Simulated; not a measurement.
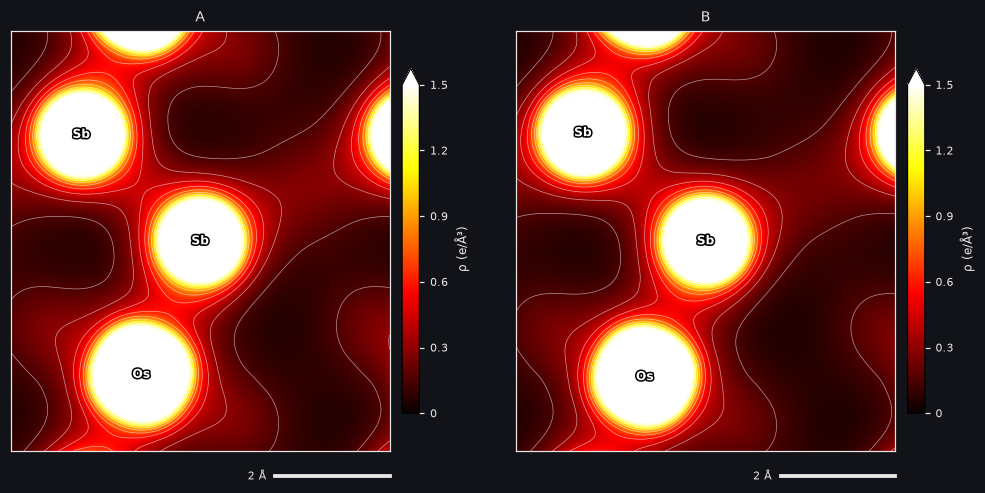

Sb₂Os. The valence pseudo-density of two cells that differ in size and shape, on the (001) plane of each (indices in the axes of the calculation cell), at one length scale and on one colour scale: B has 20.9 Å³ an atom and A 19.7.

Space group Pnnm; computed without spin polarisation.

Method: DFT LDA, scalar-relativistic, plane waves, PAW.

In a PAW calculation such maps are meaningful between the atoms, not at the nuclei.

**What changes from the larger cell to the smaller?**

From the larger cell to the smaller, the shortest Sb–Sb contact goes from 2.86 to 2.79 Å, and the density at its midpoint from 0.39 to 0.44 e/Å³; Sb–Os goes from 2.61 to 2.56 Å, and the density at its midpoint from 0.52 to 0.56 e/Å³; the pressure goes from 0.0 to 10 GPa.

Wall time of the runs with 6 atoms in the input: LDA single point, 3.6 min; LDA fixed-volume relaxation, 3.6 min. They ran on one thread of Arm Neoverse V2. This isn't a like-for-like benchmark. The hosts were shared, and the program was a development build.
